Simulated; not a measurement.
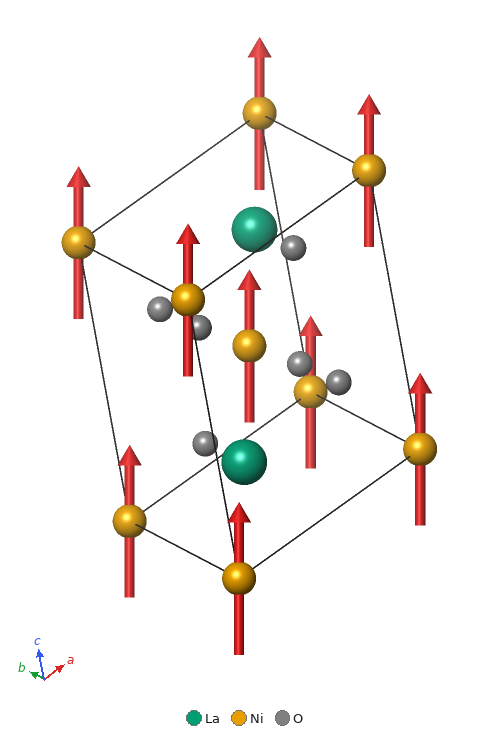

Spheres-only model, viewed slightly off an axis. The parallelepiped is the simulation cell. Arrows are the site magnetic moments above 0.25 μB (those induced on non-metal atoms are left out); longer means larger, and red and blue are up and down (without spin-orbit coupling the axis itself is arbitrary).

This is the state reached for LaNiO₃. Electronic-structure method: DFT PBE+U, scalar-relativistic, plane waves, PAW. Parameters: a 420 eV plane-wave basis, k-grid 6×6×6, Gaussian smearing of 0.05 eV, U_eff = 6.20 eV on Ni d, collinear spins.

Q: Characterise the magnetic order.

A: Parallel main moments (within this cell). Site moments: 2 Ni +1.4 μB. The net spin moment of the whole cell is 2.0 μB, including what lies between the atoms and on sites without an arrow.

Origin of the cell: a structure as deposited in the Crystallography Open Database. The cell was then strained or its atoms displaced on purpose. A calculation with the program used it as input.

At this level of theory the cell isn't at rest (stretched, at -4 GPa), so its distances can differ from those at equilibrium, the more so the softer the solid, and its magnetic state may change on relaxation.

Cost: the PBE+U single point behind this (10 atoms in its input) took 46 s of wall time on 4 threads of AMD EPYC 7R43 (Zen 3), with a peak memory of 1.4 GiB. Launch command: `dft run input.yaml --threads 4 --pin off --max-ram 8192MiB --backend cpu --events-out ev --progress --plain --runs-dir out`. The host was shared with other jobs. The program was a development build.
